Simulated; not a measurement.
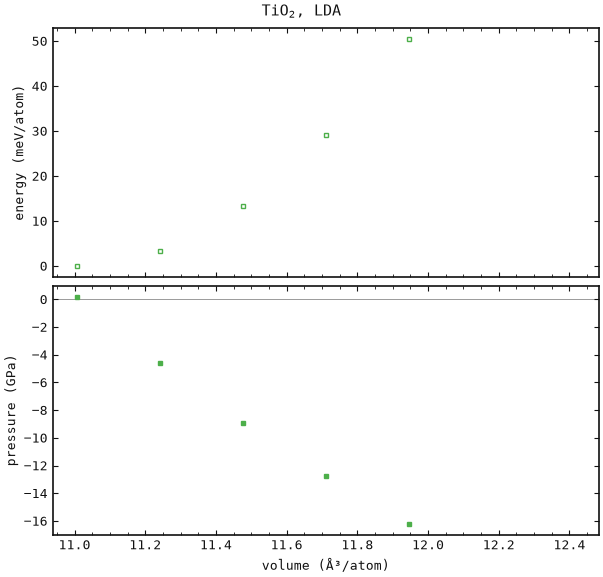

The picture above shows the energy and pressure against volume for TiO₂, space group C2/c (No. 15).

Cell as given: a = 3.827 Å, b = 3.827 Å, c = 5.472 Å, α = 109.89°, β = 109.89°, γ = 90.01°; 6 atoms.

Method: all-electron LAPW DFT, no spin polarisation; energies at scaled volumes of the given cell, shape and fractions fixed, counted from the fit's minimum, third-order Birch-Murnaghan fit. Level: LDA.

k mesh 8×8×6; occupations Fermi–Dirac; smearing width 0.05 eV; potentials all electron LAPW, scalar relativistic; program settings basis error eV/atom 0.002.

The points at volume 12.18 Å³/atom and 12.41 Å³/atom are left out of the plot. What values does the calculation give there?

```
volume (Å³/atom)  energy (meV/atom)  pressure (GPa)
           12.18                 76          -19.25
           12.41                107          -21.99
```

Caveats: the fit and the printed pressures may not fully agree, or the minimum may lie near the end of the range; the atomic fractions, and in a volume scan the shape, are frozen while scaling, which makes layered, chain and framework solids too stiff.

The LDA equation of state behind this (6 atoms in its input) took 5.7 min of wall time on 4 threads of Intel Xeon at 2.7 GHz. The host was shared with other jobs. The program was a development build.
